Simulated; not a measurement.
```
Ti Al
1.0
     2.86726    0.00000    0.00000
    -1.43363    2.48312    0.00000
     0.00000    0.00000    4.67808
Ti Al
1 1
Direct
  0.00000 0.00000 0.00000
  0.33333 0.66667 0.50000
```

Space group P-6m2; a cell that goes back to a database of computed crystals (as listed there, or changed since), not necessarily the ambient phase; computed without spin polarisation.

Method: DFT r2SCAN, scalar-relativistic, plane waves, PAW.

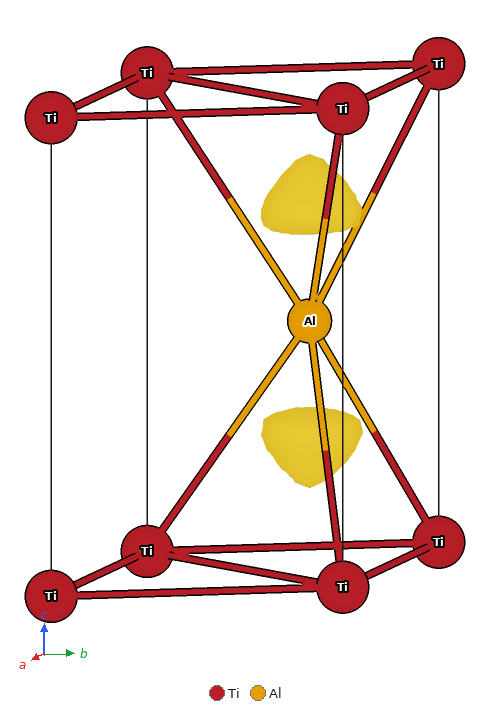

TiAl. Isosurface of the ELF at 0.75 (yellow), seen slightly off an axis. Only the valence region is drawn (cores and ρ < 0.01 e/Å³ removed). Sticks mark near contacts.

Core electrons are frozen (PAW), and the valence fields are smoothed inside the atomic spheres.

**What do the ELF domains correspond to?**

The ELF exceeds this value in two pockets between the atoms, centred on no nucleus (multi-centre or interstitial), counted in one cell of 2 atoms. Any copies at cell faces, edges or corners count once. Along the contacts the grid gives the following. Ti–Al (2.87 Å): the ELF is about 0.40 at the midpoint. Ti–Ti (2.87 Å): the ELF is about 0.25 at the midpoint (no shared electron pair shows on this line).

**Does the calculation give a band gap?**

It is gapless in this calculation (a metal or semimetal).

Time and hardware: a run of the r2SCAN single point behind this (2 atoms in its input) took 41 s of wall time on one thread of Intel Xeon at 2.5 GHz (Skylake/Cascade Lake), with a peak memory of 0.52 GiB. Command: `dft run input.yaml --threads 1 --pin off --max-ram 2560MiB --backend cpu --events-out ev --progress --plain --runs-dir out`. The host was shared with other jobs. The program was a development build.
